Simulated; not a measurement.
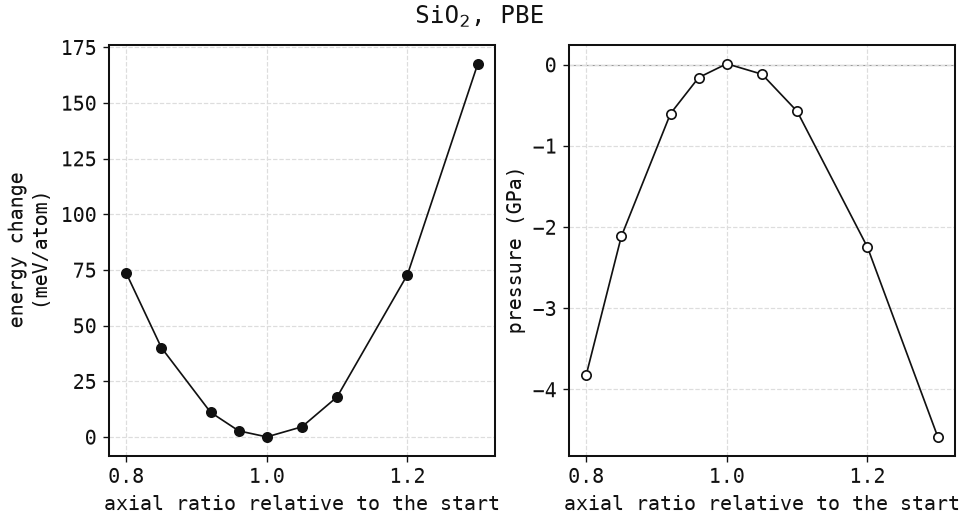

Method: deformation of a crystal at fixed volume, lengths along the axis scaled against those across it, fractional coordinates fixed, by plane-wave density functional theory with PAW datasets, free energies less that of the undisturbed cell, pressure positive in compression; scalar-relativistic. Level: PBE, no spin polarisation.

```
       setting                              value
   wave cutoff                             420 eV
        k mesh                              8×8×8
   occupations                           Gaussian
smearing width                            0.05 eV
       k shift             (0, 0, 0) (mesh steps)
         start                            relaxed
          path                         tetragonal
axis direction  (0, 0, 1) (Cartesian unit vector)
```

The given structure:
```xyz
6
Lattice="-2.5134 2.5134 3.6894 2.5134 -2.5134 3.6894 2.5134 2.5134 -3.6894" Properties=species:S:1:pos:R:3 pbc="T T T"
Si    0.0000    0.0000    0.0000
Si    0.0000    2.5134    1.8447
O     1.2567    2.9759    2.7670
O     0.4625    1.2567    0.9223
O    -1.2567    2.0509    2.7670
O    -0.4625    3.7701    0.9223
```

Figure. Energy change and pressure against relative axial ratio for SiO₂, space group I-42d (No. 122).

The energy change is 74 meV/atom at relative axial ratio 0.80 and 168 meV/atom at 1.30; the lowest computed point is at relative axial ratio 1.00 (0 meV/atom), and no other minimum shows. The pressure goes from −3.825 GPa at relative axial ratio 0.80 to −4.584 GPa at 1.30, not monotonically, with a high of 0.011 GPa at 1.00.

Caveats: the atomic fractions, and in a volume scan the shape, are frozen while scaling, which makes layered, chain and framework solids too stiff.

Run times: 9 of the runs behind this (PBE single point; inputs of 6 atoms) needed 8.8 to 13 s of wall time each (median 9.5 s), on one thread of Arm Neoverse V2. Launch command: `dft run input.yaml --threads 1 --pin off --max-ram 2560MiB --backend cpu --events-out ev --progress --plain --runs-dir out`. The hosts were shared, so the times are rough. The program was a development build.
